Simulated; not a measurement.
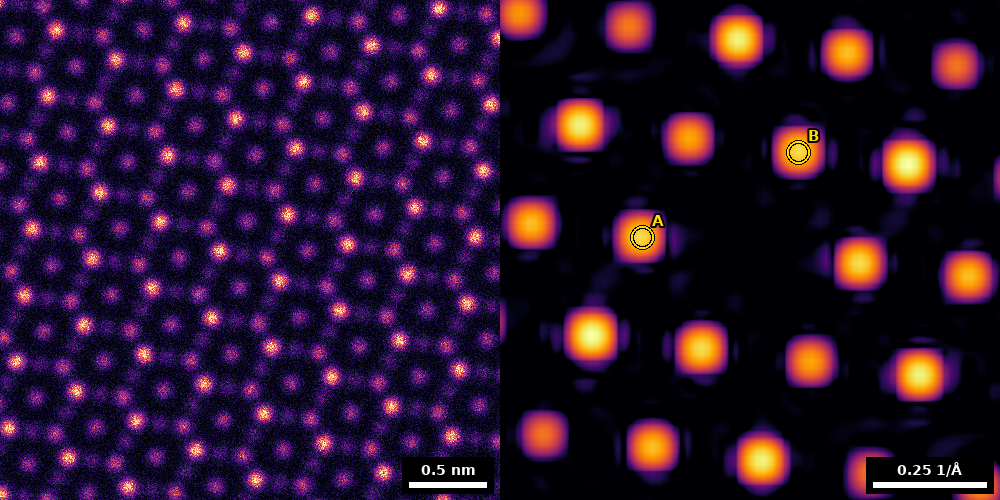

Dark-field STEM-like image of a crystal. The image is simulated as a sum over atoms of Z^1.7, blurred by a 0.89 Å probe (no channelling). The probe carries 25 % of its weight in a tail 2.5 times as wide. Shot noise was added.

The right panel is the modulus of the image's Fourier transform on a logarithmic scale.

Which lattice spacings do the marked spots stand for, and what angle do A and B enclose?

Answer. A: 4.1 Å, B: 4.1 Å; A and B enclose about 109°.

The crystal is YbInCu4 (F-43m, No. 216) along [110]; the spots are (-1 1 -1) and (1 -1 -1). Structure used: the input geometry of an electronic-structure calculation (not necessarily at equilibrium).

Cost: the run behind this (6 atoms in its input) needed 4.9 s (wall time) on 2 threads (processor not recorded). The program was a development build.
